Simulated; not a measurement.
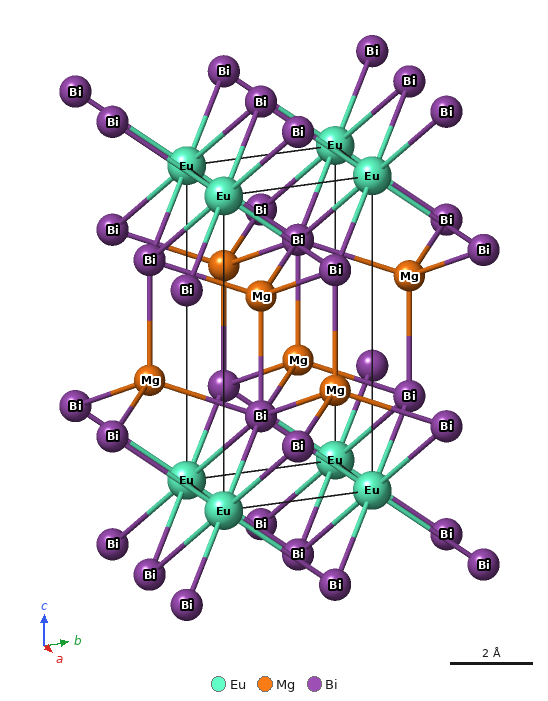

The crystal in a ball-and-stick representation, seen slightly off an axis. The wireframe shows the conventional unit cell. The bonded neighbours beyond the faces are included.

EuMg2Bi2, CaAl₂Si₂ type, space group P-3m1 (No. 164), a = 4.836 Å, b = 4.836 Å, c = 7.846 Å, α = 90.00°, β = 90.00°, γ = 120.00°. Origin of the cell: a measured structure from the Crystallography Open Database. Earlier steps of the study, as a rule a relaxation of our own, may have changed the cell and positions, so they can lie some per cent off the listed ones. It was run through an electronic-structure code as a DFT input.

This one geometry was computed with an electronic-structure code (DFT, plane waves, PAW) at four levels of theory: LDA, r2SCAN, PBE with spin-orbit coupling and PBEsol.

> Which level gives the highest pressure at this volume, and what does that say about its equilibrium volume?

Highest: PBE with spin-orbit coupling (-0.1 GPa), which points to the largest equilibrium volume. Lowest, with the smallest volume: LDA (-3.0 GPa). Levels within 0.5 GPa of each other can't be told apart.

> How does the band gap change with the level of theory?

LDA: a metal; PBE with spin-orbit coupling: a metal; PBEsol: a metal; r2SCAN: a gap of 0.16 eV on the k-mesh.

> Collect the results in a table.

| level | cutoff (eV) | k-mesh of the run's cell | gap (eV) | pressure (GPa) | absolute moment (μB/atom) |
| --- | --- | --- | --- | --- | --- |
| LDA | 420 | 8×8×4 | metal | -3.0 | 1.43 |
| r2SCAN | 500 | 8×8×4 | 0.16 | -0.7 | 1.45 |
| PBE with spin-orbit coupling | 420 | 8×8×4 | metal | -0.1 | 1.43 |
| PBEsol | 420 | 8×8×4 | metal | -1.6 | 1.44 |

Gaps are taken on the k-mesh or band path of each run.

Wall times with 5 atoms in the input: PBEsol single point, 9.5 s; LDA single point, 9.9 s; r2SCAN single point, 39 s; PBE single point with spin-orbit coupling, 3.2 min. They ran on 4 threads of Arm Neoverse V1. Launch command: `dft run input.yaml --threads 4 --pin off --max-ram 7168MiB --backend cpu --events-out ev --progress --plain --runs-dir out`. The times give a sense of scale, and aren't a controlled comparison. The hosts were shared, and the program was a development build.
